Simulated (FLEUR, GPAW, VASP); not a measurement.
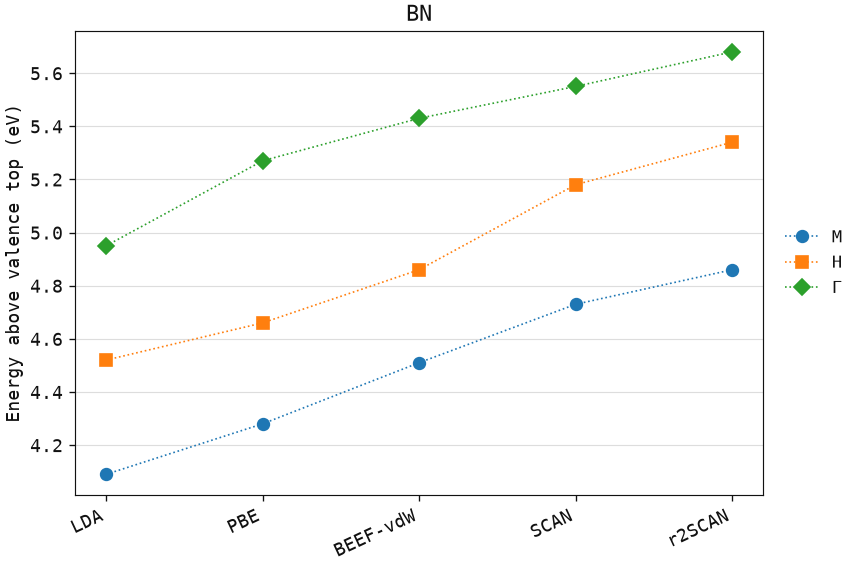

Lowest conduction level at each named k point, counted from the valence-band top at H, by several methods on one cell of layered hexagonal BN, space group P6_3/mmc (No. 194), 4 atoms in the cell; a = 2.498 Å, c = 6.636 Å (hexagonal axes). All runs are without spin-orbit coupling and carry no moments. In some of the methods the smallest gap lies off these points.

```
  method  program  M (eV)  H (eV)  Γ (eV)
     LDA    FLEUR    4.09    4.52    4.95
     PBE    FLEUR    4.28    4.66    5.27
BEEF-vdW     VASP    4.51    4.86    5.43
    SCAN    FLEUR    4.73    5.18    5.55
  r2SCAN    FLEUR    4.86    5.34    5.68
```

One method is left out: G0W0@PBE. Predict its row. It was run as: PBE, GPAW PAW data sets (gpaw-data 1.2.1), 6×6×2 k mesh, 600 eV cutoff, Fermi-Dirac smearing of 0.001 eV (GPAW 26.7.0), G0W0 with response cutoff 250 eV, frequency model plasmon pole and response bands 321, extrapolated in the response cutoff.

It starts from PBE, whose row gives 4.28 eV at M in another program. G0W0@PBE gives 6.09 eV at M, 6.60 eV at H and 6.58 eV at Γ, which is +1.81 eV from PBE at M.

How do the methods rank at M?

From low to high: LDA 4.09, PBE 4.28, BEEF-vdW 4.51, SCAN 4.73, r2SCAN 4.86, G0W0@PBE 6.09 eV.

Do the methods agree on which of these conduction levels is lowest?

Yes: all put it at M.

Settings. LDA: all-electron, 12×12×4 k mesh, Fermi-Dirac smearing of 0.05 eV (FLEUR MaX-R8.1 (later development tree)). PBE: all-electron, 12×12×4 k mesh, Fermi-Dirac smearing of 0.05 eV (FLEUR MaX-R8.1 (later development tree)). BEEF-vdW: VASP PAW PBE potentials, release 64 (N_GW, B_GW), 12×12×4 k mesh, 600 eV cutoff, Gaussian smearing of 0.05 eV (VASP 6.6.1). SCAN: all-electron, 12×12×4 k mesh, Fermi-Dirac smearing of 0.05 eV (FLEUR). r2SCAN: all-electron, 12×12×4 k mesh, Fermi-Dirac smearing of 0.05 eV (FLEUR).

These are six of the 15 methods that were run on this cell. Runs that lie over 0.07 eV from the median of the programs for their method weren't drawn. The runs come from different programs and meshes, which adds differences of its own. LDA, GGA and most meta-GGA functionals understate gaps. SCAN and r2SCAN: the meta-GGA is that of a development version, with a GGA for the radial functions and cores and without core tails. BEEF-vdW: the PAW data sets were made with another functional. G0W0@PBE: the k mesh is coarse, so the values aren't converged. G0W0@PBE: the quasiparticle gap is taken among the few k points that were corrected. G0W0@PBE: the long-wavelength limit can be off by a per cent or two. Over all k points computed the smallest gap is 4.05 eV in LDA, 4.24 eV in PBE, 4.68 eV in SCAN and 4.82 eV in r2SCAN.

Wall-clock times with 4 atoms in the input: GPAW, 30 min on one thread. The hosts were shared with other jobs, which can slow a run.
